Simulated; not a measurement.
System: Ge.

Input

```
crystal:
  lattice:
    - [4.6361, 2.676653583, 2.0754666667]
    - [-4.6361, 2.676653583, 2.0754666667]
    - [0.0, -5.353307166, 2.0754666667]
  atoms:
    - { symbol: Ge, position: [0.7160372198, 0.7160372198, 0.7160372198] }
    - { symbol: Ge, position: [0.2839627802, 0.2839627802, 0.2839627802] }
    - { symbol: Ge, position: [0.0289443365, 0.7253625346, 0.5322921793] }
    - { symbol: Ge, position: [0.5322921793, 0.0289443365, 0.7253625346] }
    - { symbol: Ge, position: [0.7253625346, 0.5322921793, 0.0289443365] }
    - { symbol: Ge, position: [0.9710556635, 0.2746374654, 0.4677078207] }
    - { symbol: Ge, position: [0.4677078207, 0.9710556635, 0.2746374654] }
    - { symbol: Ge, position: [0.2746374654, 0.4677078207, 0.9710556635] }
basis:
  ecutwfc: 420
kpoints:
  mp_grid: { grid: [9, 9, 9] }
hamiltonian:
  xc: lda
  pseudopotentials: { kind: paw, paw: { folder: soft_1 } }
scf:
  occupations: { method: gaussian, width: 0.15 }
output:
  forces: true
  stress: true
  eigenvalues: true
  write_density: true
  write_potential: true
  elf: true
  volumetric_format: npy
```

Command:

```sh
dft run input.yaml --threads 4 --pin off --max-ram 8192MiB --backend cpu --events-out ev --progress --plain --runs-dir out
```

Below, planes, directions and counts refer to the conventional cell (a = 9.27 Å, b = 9.27 Å, c = 6.23 Å, α = 90.00°, β = 90.00°, γ = 120.00°).

Space group R-3; a structure from a database of computed crystals, not necessarily the ambient phase; not relaxed (largest force 0.9 eV/Å); computed pressure about 4 GPa in this cell; PAW files of the earlier set (soft_1).

Level of theory: DFT LDA, scalar-relativistic, plane waves, PAW.

Question: What can the converged valence pseudo-density and electron localisation function tell about the bonding?

Answer: Ge–Ge (2.34 Å): the density is about 0.58 e/Å³ at the midpoint; the ELF peaks at about 0.75 between the atoms.

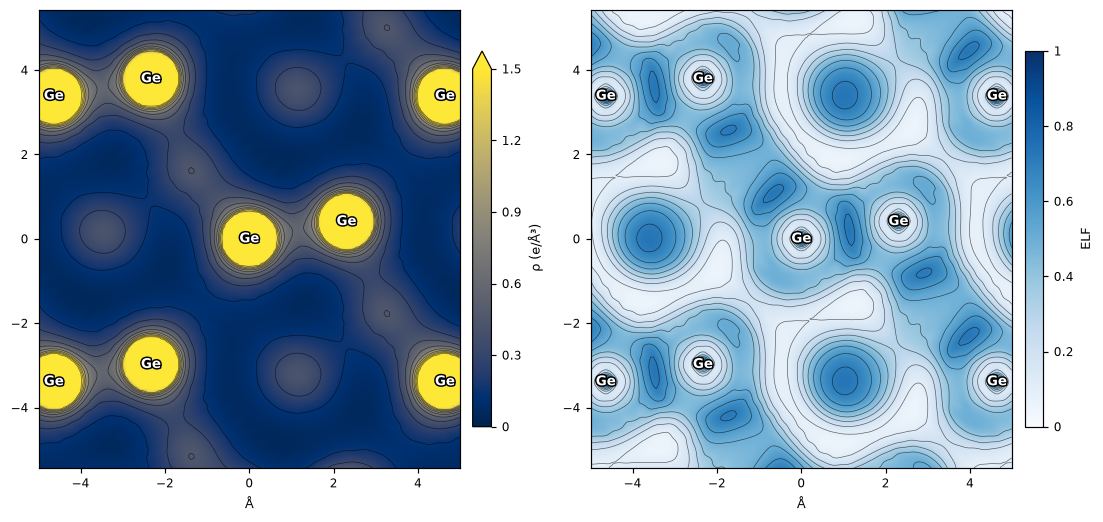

Computed valence pseudo-density and electron localisation function on the (101) plane of the conventional cell, in this order. Atoms just off the plane (Ge, 0.9 Å away) can leave unmarked features too.

Core electrons are frozen (PAW), and the valence fields are smoothed inside the atomic spheres.

Cost: the LDA single point behind this (8 atoms in its input) needed 9.3 s of wall time on 4 threads of AMD EPYC 9R45 (Zen 5), with a peak memory of 1.2 GiB. The host was shared, and the program was a development build.
